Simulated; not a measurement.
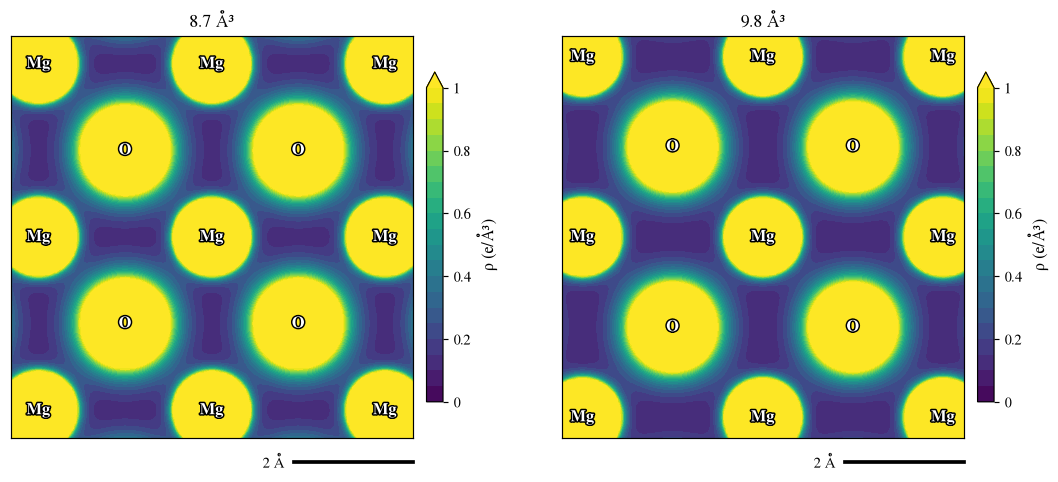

MgO. The valence pseudo-density of cells scaled evenly to different volumes (given per atom above each panel), on the (011) plane of each (indices in the axes of the cell below), at one length scale and on one colour scale.

A structure from a database of computed crystals, not necessarily the ambient phase.

Method: Kohn-Sham DFT of a periodic cell, r2SCAN, built-in PAW.

Core electrons are frozen (PAW), and the valence fields are smoothed inside the atomic spheres.

The largest cell:

```xyz
2
Lattice="0.0000 2.1381 2.1381 2.1381 0.0000 2.1381 2.1381 2.1381 0.0000" Properties=species:S:1:pos:R:3 pbc="T T T"
Mg    0.0000    0.0000    0.0000
O     2.1381    2.1381    2.1381
```

| volume (Å³/atom) | Mg–O contact in the plane (Å) | ρ at its midpoint (e/Å³) | pressure (GPa) | gap on the mesh (eV) | 
| --- | --- | --- | --- | --- |
| 8.67 | 2.054 | 0.374 | 13.3 | 6.42 | 
| 9.22 | 2.097 | ? | ? | ? | 
| 9.77 | 2.138 | 0.315 | −7.6 | 5.18 | 

### Estimate the missing row, and compare with the calculation.

Over the known rows ln ρ falls by 2.04 per Å of Mg–O distance (the line through the two), which gives 0.343 e/Å³ at 2.097 Å; the calculation gives 0.342 e/Å³. For the pressure, a straight line in volume between the neighbouring rows gives 2.8 GPa; the calculation gives 1.3, lower because pressure rises ever faster on compression. For the gap on the mesh, a straight line in volume between the neighbouring rows gives 5.80 eV; the calculation gives 5.76.

Time and hardware: 3 timed runs behind this (r2SCAN single point; inputs of 2 atoms) took 2.6 to 4 s of wall time each, on one thread of Intel Xeon at 2.3 GHz. Launch command: `dft run input.yaml --threads 1 --pin off --max-ram 3584MiB --backend cpu --events-out ev --progress --plain --runs-dir out`. The hosts were shared, so the times are rough. The program was a development build.
